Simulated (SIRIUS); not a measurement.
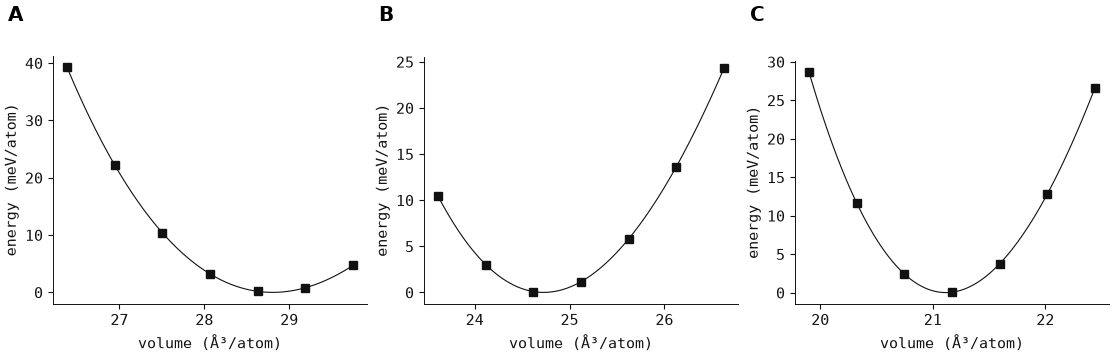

Each panel shows the energy against volume for one of these solids: CdS, P6_3mc (No. 186); HgSe, F-43m (No. 216); TePd, P6_3/mmc (No. 194).

Computed with SIRIUS 7.12.0: plane-wave DFT, no spin polarisation; energies at scaled volumes of the given cell, shape and fractions fixed, counted from the fit's minimum, third-order Birch-Murnaghan fit. Level: PBEsol.

**Which panel belongs to which solid?**

A is HgSe (energy from 0.18 meV/atom to 39.24 meV/atom, V0 28.8 Å³/atom, B0 51.8 GPa); B is CdS (energy from 0.09 meV/atom to 24.31 meV/atom, V0 24.73 Å³/atom, B0 61.2 GPa); C is TePd (energy from 0.05 meV/atom to 28.66 meV/atom, V0 21.12 Å³/atom, B0 116 GPa).

For CdS, limits of the calculation: the atomic fractions, and in a volume scan the shape, are frozen while scaling, which makes layered, chain and framework solids too stiff.

For HgSe, limits of the calculation: spin-orbit coupling left out, heavy elements.

For TePd, limits of the calculation: the atomic fractions, and in a volume scan the shape, are frozen while scaling, which makes layered, chain and framework solids too stiff.

Run times: 3 timed runs behind this (PBEsol equation of state; inputs of 2 to 4 atoms) took 3.1 to 14 min of wall time each, on 4 threads of various AMD EPYC and Intel Xeon processors. The hosts were shared with other jobs, which can slow a run.
